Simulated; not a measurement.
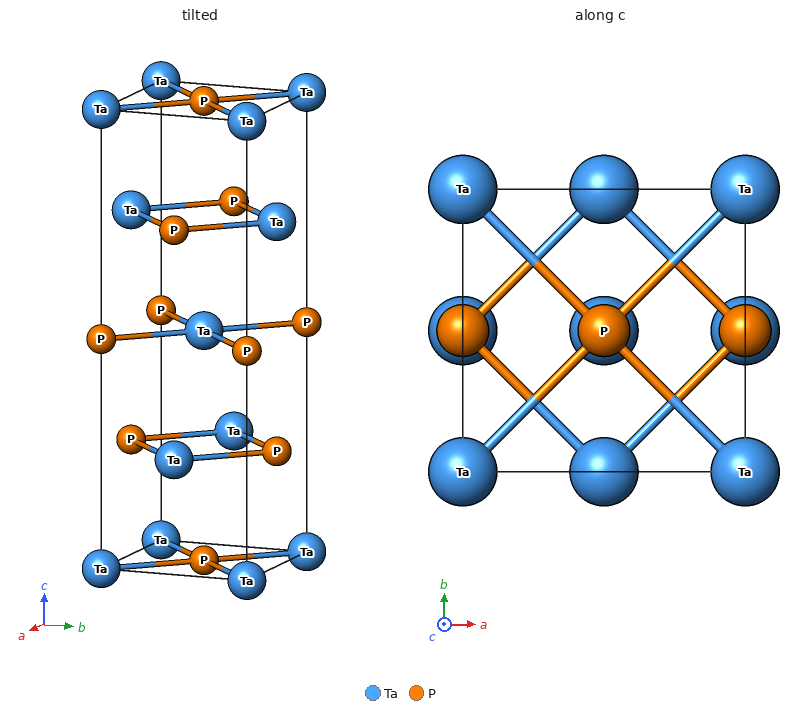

We look at a ball-and-stick model of the crystal slightly off an axis and along the c axis. The conventional unit cell is outlined; an atom on or near a face, edge or corner is repeated at each equivalent position. Cell: a = 3.50 Å, b = 3.50 Å, c = 10.42 Å, α = 90.00°, β = 90.00°, γ = 90.00°.

Provenance: a structure as deposited in the Crystallography Open Database. Earlier steps of the study may have refined or changed the cell and positions. The program was used for an electronic-structure calculation on it.

Caption:

The material is TaP. The structure has I4_1/amd (No. 141) symmetry and a body-centred tetragonal lattice. The cell holds 8 atoms (4 Ta, 4 P), Z = 4. Within bonding distance, the neighbour counts come to Ta 4 and P 4. Some metal-metal contacts may not be counted.

Run with DFT r2SCAN, scalar-relativistic, plane waves, PAW and these settings: an energy cutoff of 500 eV, k-points about 0.16 Å⁻¹ apart, Gaussian smearing of 0.1 eV, no spin polarisation.

What is the band gap, if any?

No gap: in this calculation bands cross the Fermi level.

State the Bader charges by element.

Ta +1.17 e; P -1.17 e.

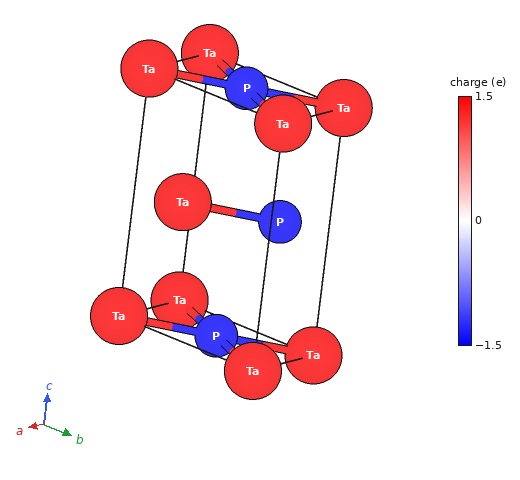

The atoms coloured by those charges. The run's cell of 4 atoms is drawn in a reduced setting, so axes and origin can differ from the first picture.

Can this geometry be taken as optimised?

No. All forces vanish to within 0.01 eV/Å. The pressure is -2.1 GPa, so the cell would contract. The stress isn't hydrostatic: its largest component is 3.1 GPa in size.

Cost: the r2SCAN single point behind this (4 atoms in its input) took 4.1 min (wall time) on one thread of AMD EPYC 7R43 (Zen 3). Command: `dft run input.yaml --threads 1 --pin off --max-ram 2560MiB --backend cpu --events-out ev --progress --plain --runs-dir out`. The host was shared, so the time is rough. The program was a development build.
